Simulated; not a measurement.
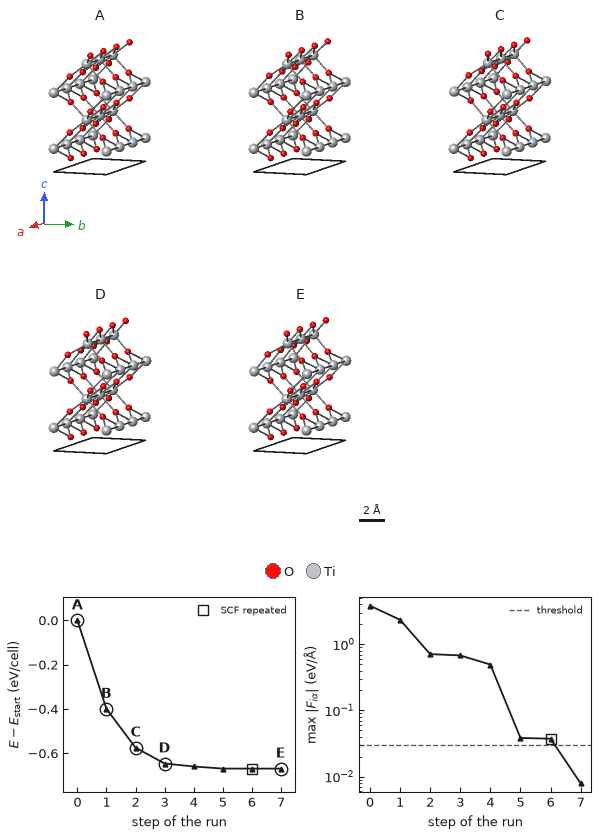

Frames of a constrained relaxation of a slab of composition TiO2 (cut from the P4_2/mnm phase), marked on the history of the run. A ball-and-stick model of the 3 × 1 repeat of the cell, outlined in the plane, without the vacuum, seen slightly off an axis.

Case: clean slab, lower half held. The slab is the (1 0 0) face of TiO2. 6 atoms are held fixed.

Method: DFT PBEsol, scalar-relativistic, plane waves, PAW.

Input
```yaml
crystal:
  lattice:
    - [2.9389939955, 0.0, 0.0]
    - [0.0, 4.5912476256, 0.0]
    - [0.0, 0.0, 25.6826117518]
  atoms:
    - { symbol: O, position: [0.5, 0.195561257, 0.3309632245] }
    - { symbol: Ti, position: [0.0, 0.0, 0.3659234601] }
    - { symbol: O, position: [0.5, 0.804438743, 0.4008836957] }
    - { symbol: O, position: [0.0, 0.304438743, 0.4203475845] }
    - { symbol: Ti, position: [0.5, 0.5, 0.45530782] }
    - { symbol: O, position: [0.0, 0.695561257, 0.4902680556] }
    - { symbol: O, position: [0.5, 0.195561257, 0.5097319444] }
    - { symbol: Ti, position: [0.0, 0.0, 0.54469218] }
    - { symbol: O, position: [0.5, 0.804438743, 0.5796524155] }
    - { symbol: O, position: [0.0, 0.304438743, 0.5991163043] }
    - { symbol: Ti, position: [0.5, 0.5, 0.6340765399] }
    - { symbol: O, position: [0.0, 0.695561257, 0.6690367755] }
basis:
  ecutwfc: 420
kpoints:
  mp_grid: { grid: [9, 6, 1] }
hamiltonian:
  xc: pbesol
scf:
  occupations: { method: gaussian, width: 0.05 }
output:
  forces: true
  eigenvalues: true
  write_density: true
  write_potential: true
  elf: true
  volumetric_format: npy
relax:
  adjacent_minimum: "off"
  f_tol: 0.03
  max_steps: 70
  constraints: [{ sites: [0, 1, 2, 3, 4, 5] }]
efield:
  axis: 3
  dipole_correction: true
  ramp_width: 0.04
```

Launched with:
```bash
dft run input.yaml --threads 2 --pin off --max-ram 5120MiB --backend cpu --events-out ev --progress --plain --runs-dir out
```

Question: What happens along the run?

Answer: Over 6 accepted moves (7 points after the start) the energy falls by 0.669 eV per cell of the calculation. Largest force component left free by the constraints: 3.8 eV/Å at the start, 0.0079 eV/Å at the end. 1 step only repeated the SCF at the same geometry. O12 moves most: 0.32 Å at 78° to the normal (+c side). By element the largest moves are O 0.32 Å, Ti 0.10 Å. The cell stays as it was. Near-neighbour distances that change, for instance: O9–Ti11 1.977 → 1.832 Å, Ti8–O10 1.977 → 1.857 Å, Ti11–O12 1.942 → 1.834 Å, O10–Ti11 1.942 → 2.046 Å. Among the angles between lasting bonds that change: Ti11–O12–Ti11 98.3° → 106.5°, Ti11–O10–Ti11 98.3° → 91.8°, Ti8–O9–Ti8 98.3° → 95.0°. The run took 3.9 min on 2 threads of Arm Neoverse V1, with other jobs on the host, peak memory 0.72 GiB. From step 0 to 1: O12 moves most (0.17 Å), energy −0.399 eV per cell of the calculation. From step 1 to 2: O9 moves most (0.12 Å), energy −0.175 eV per cell of the calculation. From step 2 to 3: O12 moves most (0.18 Å), energy −71.6 meV per cell of the calculation. From step 3 to 7: O12 moves most (0.05 Å), energy −23.1 meV per cell of the calculation.

```json
{"step": "0", "E − E(0), meV/atom": "0.00", "largest force component, eV/Å": "3.8367", "note": ""}
{"step": "1", "E − E(0), meV/atom": "-33.28", "largest force component, eV/Å": "2.3487", "note": ""}
{"step": "2", "E − E(0), meV/atom": "-47.83", "largest force component, eV/Å": "0.7103", "note": ""}
{"step": "3", "E − E(0), meV/atom": "-53.80", "largest force component, eV/Å": "0.6782", "note": ""}
{"step": "4", "E − E(0), meV/atom": "-54.91", "largest force component, eV/Å": "0.4934", "note": ""}
{"step": "5", "E − E(0), meV/atom": "-55.71", "largest force component, eV/Å": "0.0383", "note": ""}
{"step": "6", "E − E(0), meV/atom": "-55.71", "largest force component, eV/Å": "0.0373", "note": "same geometry, SCF repeated"}
{"step": "7", "E − E(0), meV/atom": "-55.72", "largest force component, eV/Å": "0.0079", "note": ""}
```
